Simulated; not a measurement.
# Two runs on ZrN

System: ZrN (Fm-3m, 2 atoms in the cell).
Method of run 1: Kohn-Sham DFT of a periodic cell, revPBE, built-in PAW, no spin polarisation.

The structure derives from an entry of the Crystallography Open Database. Text and figures count atoms from 1; the logs count them from 0 in places.

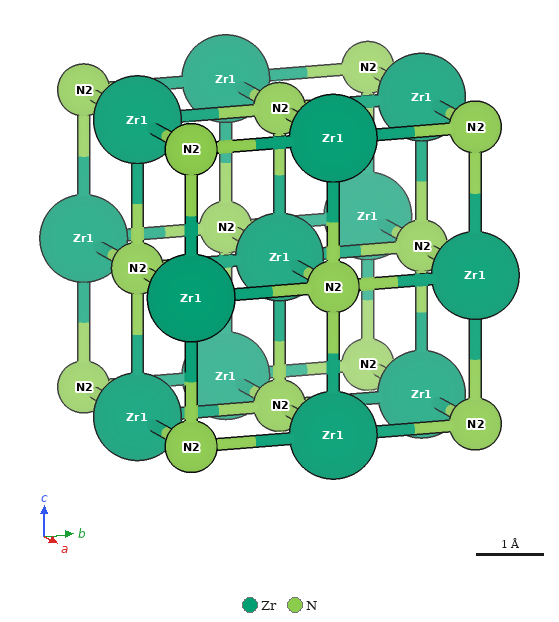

Fig. 1: The input geometry (ball-and-stick view of the cell 4 times as large as that of the calculation, set on its symmetry axes, seen slightly off an axis; atoms are numbered from 1 in the order of the input). Near neighbours in the crystal (not all of them lie inside the picture): Zr has 6 N at 2.30 Å; N has 6 Zr at 2.30 Å.

## Input file, run 1
```yaml
crystal:
  lattice:
    - [0.0, 2.3, 2.3]
    - [2.3, 0.0, 2.3]
    - [2.3, 2.3, 0.0]
  atoms:
    - { symbol: Zr, position: [0.5, 0.5, 0.5] }
    - { symbol: "N", position: [0.0, 0.0, 0.0] }
hamiltonian:
  xc: revpbe
  pseudopotentials: { kind: paw }
kpoints:
  mp_grid: { grid: [10, 10, 10] }
scf:
  occupations: { method: fermi_dirac, width: 0.05 }
output:
  forces: true
  stress: true
relax:
  f_tol: 0.01
  max_steps: 40
  cell: { stress_tol: 0.05 }
```

Launched with:
```bash
dft run input.yaml --threads 2 --pin off --max-ram 5120MiB --backend cpu --events-out ev --progress --plain --runs-dir out
```

Hardware: 2 threads of Arm Neoverse V2, 24 GiB of memory available, shared host.

## Output, shortened to warnings, some set-up lines, iterations and results (run 1)
```
Basis set: ecut = 420 eV, 531 PW (Γ), exchange–correlation on 48×48×48 points (8 copies of the dense FFT grid, shifted against one another)
Symmetry: 48 space group operations
k-points: 47 of 1000
Initial density: superposition of atomic densities (neutral atoms: chi_scale 0, normalization atom), corrected by the library's trained network
[...]
SCF iter   1: F=—  HF=-4577.165314 eV  |F-HF|=—  |Δ(HF+E_count)|=         —  Δρ=2.16e-3  dr2=3.01e-4  ethr=1.77e-3  ⟨swp⟩=5.0  Hψ=3000  notcnv=0
SCF iter   2: F=—  HF=-4577.165157 eV  |F-HF|=—  |Δ(HF+E_count)|=   1.58e-4  Δρ=1.10e-3  dr2=7.91e-5  ethr=1.77e-6  ⟨swp⟩=2.0  Hψ=1349  notcnv=0
SCF iter   3: F=—  HF=-4577.165207 eV  |F-HF|=—  |Δ(HF+E_count)|=   5.05e-5  Δρ=2.14e-4  dr2=7.13e-6  ethr=4.65e-7  ⟨swp⟩=1.8  Hψ=820  notcnv=0
SCF iter   4: F=-4577.165207 eV  HF=-4577.165207 eV  |F-HF|=3.52e-8  |Δ(HF+E_count)|=   6.74e-7  Δρ=2.02e-5  dr2=5.48e-8  ethr=4.19e-8  ⟨swp⟩=2.1  Hψ=984  notcnv=0
SCF iter   5: F=-4577.165207 eV  HF=-4577.165207 eV  |F-HF|=2.28e-10  |Δ(HF+E_count)|=   5.10e-8  Δρ=6.12e-6  dr2=5.23e-9  ethr=3.22e-10  ⟨swp⟩=2.6  Hψ=1010  notcnv=0
[... 24 lines ...]
SCF iter   6: F=-4577.166381 eV  HF=-4577.166381 eV  |F-HF|=2.73e-12  |Δ(HF+E_count)|=  9.09e-13  Δρ=5.09e-9  dr2=2.49e-15  ethr=1.00e-12  ⟨swp⟩=1.0  Hψ=611  notcnv=0
SCF iter   7: F=-4577.166381 eV  HF=-4577.166381 eV  |F-HF|=0.00e0  |Δ(HF+E_count)|=  2.73e-12  Δρ=7.56e-10  dr2=8.64e-17  ethr=1.00e-12  ⟨swp⟩=1.0  Hψ=611  notcnv=0
SCF iter   8: F=-4577.166381 eV  HF=-4577.166381 eV  |F-HF|=9.09e-13  |Δ(HF+E_count)|=  2.73e-12  Δρ=1.25e-10  dr2=2.21e-18  ethr=1.00e-12  ⟨swp⟩=2.0  Hψ=1629  notcnv=0
SCF 4 converged in 8 iterations: F = -4577.166381 eV  dr2 = 2.21e-18
relax step   4: F+E_penalty+E_count = -4577.16638059 eV  Δ(F+E_penalty+E_count) = -4.438e-4 eV  max|allowed force component| = 5.916e-29 eV/Å  Δτ_max = 0.0000 Å  P = +0.010 …
basis re-selected at this cell: Δ(F+E_penalty+E_count) = -4.438e-4 eV, ΔP = +0.025 GPa vs the last step (what re-selecting the basis moved, of the pressure what is left beyond the Pulay correction that the steps carried, after the strain that the cell walked since its last selection, with what the …
SCF converged after 8 iterations
Free energy (F): -4577.166381 eV
Harris-Foulkes:  -4577.166381 eV  (|F-HF|=9.09e-13)
Internal energy: -4577.159917 eV  (E = F + TS)
E sigma→0 (E₀):  -4577.163149 eV
Entropy (-TS):   -0.006464 eV (-3.232 meV/atom)
Fermi energy:    17.468803 eV
--- Per-component energies (eV) ---
  E_band       = -30.501323
  E_kinetic    = 466.432572
  E_local      = -631.952246  (includes V_loc(G=0)·N_el)
  E_nonlocal   = 121.989249
  E_hartree    = 190.333615
  E_xc         = -224.250790
  E_vxc        = -270.375748  (∫ρ·V_xc dr)
  E_paw        = -3085.869456  (= ΣΔE_a)
  E_vpaw       = -97.262494  (= ΣTr[D̂ρ^β])
  E_aug_tail   = 0.000114  (compensation charges beyond the density's cutoff)
  E_ewald      = -1413.773242
  E_core_change = -0.069731  (= ΣΔE_core)
  E_smearing   = -0.006464  (= −TS)
  E_closure    = 0.000000  (closes the sum)
  Σ components = -4577.166381   (vs F -4577.166381, Δ=0.00e0)
--- Forces (eV/Å), atoms counted from 1 ---
  atom   1  Zr     0.00000000    -0.00000000    -0.00000000
  atom   2  N     -0.00000000     0.00000000     0.00000000
  max |Σ_I F_I| component: 1.09e-28 eV/Å
--- Stress (GPa, compression-positive) ---
        0.010282      -0.000000      -0.000000
       -0.000000       0.010282      -0.000000
       -0.000000      -0.000000       0.010282
  P = ⅓ Tr σ = 0.0103 GPa (0.103 kbar)
--- Relaxed structure (3 steps of the walk, 3 accepted, 1 SCFs on fresh bases) ---
  F+E_penalty+E_count = -4577.16638059 eV   max|allowed force component| = 5.916e-29 eV/Å   (the final SCF, on the basis selected at the relaxed cell)
  cell:  # Å, volume = 24.5239 Å³
    - [-1.6295331905812595e-33, 2.305966989702329, 2.305966989702329]
    - [2.305966989702329, -3.057223219737353e-34, 2.305966989702329]
    - [2.305966989702329, 2.305966989702329, -6.104587840021415e-34]
  atoms:
    - { symbol: Zr, position: [0.49999999999999994, 0.49999999999999994, 0.49999999999999994] }
    - { symbol: N, position: [8.72250880615987e-37, -3.05287808214134e-36, -4.7973798433624065e-36] }
```

For run 2 the input was changed thus:
```diff
-  xc: revpbe
+  xc: { exchange: b88, correlation: pbe }
+  write_density: true
+  write_potential: true
+  elf: true
+  volumetric_format: npy
```

What does this change do to the results?

The total energies belong to different methods, so their difference says nothing on which is more stable or more accurate. The volume per atom goes from 12.26 to 12.11 Å³. The functional changes from revPBE to one typed by its parts (see the changed lines). The number of SCF iterations is the same.

## Output, shortened to warnings, some set-up lines, iterations and results (run 2)
```
Basis set: ecut = 420 eV, 531 PW (Γ), exchange–correlation on 48×48×48 points (8 copies of the dense FFT grid, shifted against one another)
Symmetry: 48 space group operations
k-points: 47 of 1000
Initial density: superposition of atomic densities (neutral atoms: chi_scale 0, normalization atom), corrected by the library's trained network
[...]
SCF iter   1: F=—  HF=-4586.560136 eV  |F-HF|=—  |Δ(HF+E_count)|=         —  Δρ=2.04e-3  dr2=8.58e-4  ethr=1.77e-3  ⟨swp⟩=5.0  Hψ=3007  notcnv=0
SCF iter   2: F=—  HF=-4586.559771 eV  |F-HF|=—  |Δ(HF+E_count)|=   3.64e-4  Δρ=1.16e-3  dr2=2.88e-4  ethr=5.05e-6  ⟨swp⟩=2.3  Hψ=1216  notcnv=0
SCF iter   3: F=—  HF=-4586.559722 eV  |F-HF|=—  |Δ(HF+E_count)|=   4.94e-5  Δρ=2.73e-4  dr2=1.16e-5  ethr=1.69e-6  ⟨swp⟩=2.1  Hψ=955  notcnv=0
SCF iter   4: F=—  HF=-4586.559723 eV  |F-HF|=—  |Δ(HF+E_count)|=   1.00e-6  Δρ=6.30e-5  dr2=5.15e-7  ethr=6.84e-8  ⟨swp⟩=2.3  Hψ=1019  notcnv=0
SCF iter   5: F=-4586.559723 eV  HF=-4586.559723 eV  |F-HF|=1.20e-8  |Δ(HF+E_count)|=   8.55e-8  Δρ=1.06e-5  dr2=1.78e-8  ethr=3.03e-9  ⟨swp⟩=2.0  Hψ=1006  notcnv=0
[... 24 lines ...]
SCF iter   6: F=-4586.560046 eV  HF=-4586.560046 eV  |F-HF|=0.00e0  |Δ(HF+E_count)|=    0.00e0  Δρ=5.54e-9  dr2=5.23e-15  ethr=1.00e-12  ⟨swp⟩=1.0  Hψ=611  notcnv=0
SCF iter   7: F=-4586.560046 eV  HF=-4586.560046 eV  |F-HF|=2.73e-12  |Δ(HF+E_count)|=  1.82e-12  Δρ=8.44e-10  dr2=8.48e-17  ethr=1.00e-12  ⟨swp⟩=1.0  Hψ=611  notcnv=0
SCF iter   8: F=-4586.560046 eV  HF=-4586.560046 eV  |F-HF|=1.82e-12  |Δ(HF+E_count)|=  1.82e-12  Δρ=1.22e-10  dr2=1.24e-18  ethr=1.00e-12  ⟨swp⟩=1.9  Hψ=1495  notcnv=0
SCF 4 converged in 8 iterations: F = -4586.560046 eV  dr2 = 1.24e-18
relax step   4: F+E_penalty+E_count = -4586.56004623 eV  Δ(F+E_penalty+E_count) = +3.518e-4 eV  max|allowed force component| = 1.298e-29 eV/Å  Δτ_max = 0.0000 Å  P = -0.023 …
basis re-selected at this cell: Δ(F+E_penalty+E_count) = +3.518e-4 eV, ΔP = -0.017 GPa vs the last step (what re-selecting the basis moved, of the pressure what is left beyond the Pulay correction that the steps carried, after the strain that the cell walked since its last selection, with what the …
SCF converged after 8 iterations
Free energy (F): -4586.560046 eV
Harris-Foulkes:  -4586.560046 eV  (|F-HF|=1.82e-12)
Internal energy: -4586.553746 eV  (E = F + TS)
E sigma→0 (E₀):  -4586.556896 eV
Entropy (-TS):   -0.006300 eV (-3.150 meV/atom)
Fermi energy:    17.580178 eV
--- Per-component energies (eV) ---
  E_band       = -28.441851
  E_kinetic    = 467.561686
  E_local      = -626.954120  (includes V_loc(G=0)·N_el)
  E_nonlocal   = 123.725718
  E_hartree    = 188.788591
  E_xc         = -224.989143
  E_vxc        = -271.463287  (∫ρ·V_xc dr)
  E_paw        = -3095.030510  (= ΣΔE_a)
  E_vpaw       = -98.889148  (= ΣTr[D̂ρ^β])
  E_aug_tail   = 0.000118  (compensation charges beyond the density's cutoff)
  E_ewald      = -1419.635523
  E_core_change = -0.020564  (= ΣΔE_core)
  E_smearing   = -0.006300  (= −TS)
  E_closure    = 0.000000  (closes the sum)
  Σ components = -4586.560046   (vs F -4586.560046, Δ=0.00e0)
--- Forces (eV/Å), atoms counted from 1 ---
  atom   1  Zr     0.00000000    -0.00000000     0.00000000
  atom   2  N     -0.00000000    -0.00000000     0.00000000
  max |Σ_I F_I| component: 2.45e-29 eV/Å
--- Stress (GPa, compression-positive) ---
       -0.023265      -0.000000      -0.000000
        0.000000      -0.023265       0.000000
        0.000000       0.000000      -0.023265
  P = ⅓ Tr σ = -0.0233 GPa (-0.233 kbar)
--- Relaxed structure (3 steps of the walk, 3 accepted, 1 SCFs on fresh bases) ---
  F+E_penalty+E_count = -4586.56004623 eV   max|allowed force component| = 1.298e-29 eV/Å   (the final SCF, on the basis selected at the relaxed cell)
  cell:  # Å, volume = 24.2213 Å³
    - [1.4012273090462871e-34, 2.2964446682152486, 2.2964446682152486]
    - [2.2964446682152486, 1.459508114647156e-35, 2.2964446682152486]
    - [2.2964446682152486, 2.2964446682152486, 3.5853269336692393e-34]
  atoms:
    - { symbol: Zr, position: [0.5, 0.5, 0.5] }
    - { symbol: N, position: [-3.16190944220348e-36, 1.3083763209073332e-36, 3.052878082125226e-36] }
```

## The two runs side by side

```tsv
quantity	run 1	run 2
outcome	converged	converged
free energy per atom (eV)	−2288.5832	−2293.2800
energy per atom, smearing taken to zero (eV)	−2288.5816	−2293.2784
pressure (GPa)	0.01	−0.02
volume per atom (Å³)	12.26	12.11
largest force (eV/Å)	0.000	0.000
SCF iterations	26	26
irreducible k-points	47	47
gap on the mesh (eV)	–	0.00
wall time (shared host)	2 s	2.2 s
```

For both runs: Points of doubt noted for this run: forces on files of another functional. The cell holds an odd number of electrons but the run has no spin polarisation.
